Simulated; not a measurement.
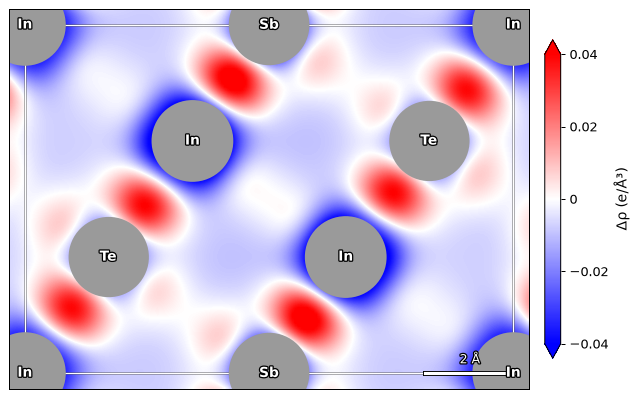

*In3SbTe2. Deformation density (self-consistent density less superposed neutral spherical atoms): a map on the (110) plane of the conventional cell, with grey discs over the atomic cores. Cores are masked to 0.9 Å (In), 0.9 Å (Sb) and 0.9 Å (Te).*

Space group P-3m1. No gap opens at this level; semilocal functionals can close small gaps. The cell comes from a database of computed structures, not from a measurement.

These are results of DFT PBE, scalar-relativistic, plane waves, PAW, not measurements.

Core electrons are frozen (PAW), so the fields are smoothed inside the atomic spheres.

**Where does charge go when the atoms form this crystal?**

In–Sb (3.06 Å): Δρ is +0.05 e/Å³ at the midpoint.
- In–Te (3.15 Å): Δρ is +0.04 e/Å³ at the midpoint.
- Over the whole cell, outside the masked cores, the largest gain, 0.05 e/Å³, lies 1.5 Å from an antimony nucleus and 1.6 Å from an indium one, and the largest loss lies at the edge of the masked core of In.
- The rearranged charge, half the integral of |Δρ|, is about 0.15 e an atom.
- Bader charges: In +0.53 to +0.60, Sb −0.46 and Te −0.60 e.

The run took 51 s on 2 threads of Arm Neoverse N1, with other jobs on the host, peak memory 0.63 GiB.
